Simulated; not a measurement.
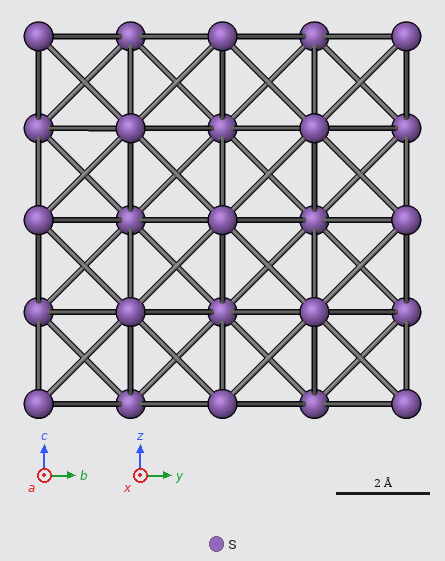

Energy scan for solid S (Fm-3m), in which the cell is strained equally along x and y and separately along z, with the atoms kept at their fractional coordinates. x, y and z are the Cartesian axes of the input. The picture shows the reference cell. Style: ball-and-stick. Shown: the conventional cell (4 times the calculation's cell), repeated 2 × 2 × 2 with one cell outlined, along the a axis. Lengths and directions refer to the drawn axes.

The calculation used DFT PBEsol, scalar-relativistic, plane waves, PAW. Set-up: plane-wave cutoff 420 eV; k-point mesh 20 × 20 × 20; occupations gaussian; smearing width 0.15 eV; no spin polarisation. Energies (free energies at the smearing named) are counted from the cell as listed in its source, which wasn't relaxed.

```
S
1.0
     0.00000    1.99435    1.99435
     1.99435    0.00000    1.99435
     1.99435    1.99435    0.00000
S
1
Direct
  0.00000 0.00000 0.00000
```

### Give the energy at each point on a grid with rows −0.050, −0.025, 0.000, 0.025, 0.050 and columns −0.050, −0.025, 0.000, 0.025, 0.050 (strain along x and y; strain along z).

Rows: strain along x and y; columns: strain along z; values in meV/atom.

|  | −0.050 | −0.025 | 0.000 | 0.025 | 0.050 |
| --- | --- | --- | --- | --- | --- |
| −0.050 | 24.5 | 2.6 | −15.6 | −30.6 | −44.2 |
| −0.025 | −10.2 | −15.1 | −17.5 | −17.7 | −16.2 |
| 0.000 | −22.7 | −12.2 | 0.0 | 13.2 | 27.2 |
| 0.025 | −15.9 | 7.8 | 32.8 | 58.3 | 83.5 |
| 0.050 | 6.3 | 42.2 | 78.0 | 114.0 | 149.3 |

In pairs of (strain along x and y; strain along z): the lowest computed point lies at (−0.050, 0.050) (−44.2 meV/atom), the highest at (0.050, 0.050) (149.3 meV/atom). It lies on the edge of the grid, so the true minimum may be outside the range scanned. The pressure runs from −12.8 GPa at (0.050, 0.050) to 10.7 GPa at (−0.050, −0.050).

Timing: 25 of the runs behind this (PBEsol single point) took 1.4 to 5.2 s of wall time each (median 3.4 s), on one thread (processor not recorded). The program was a development build.
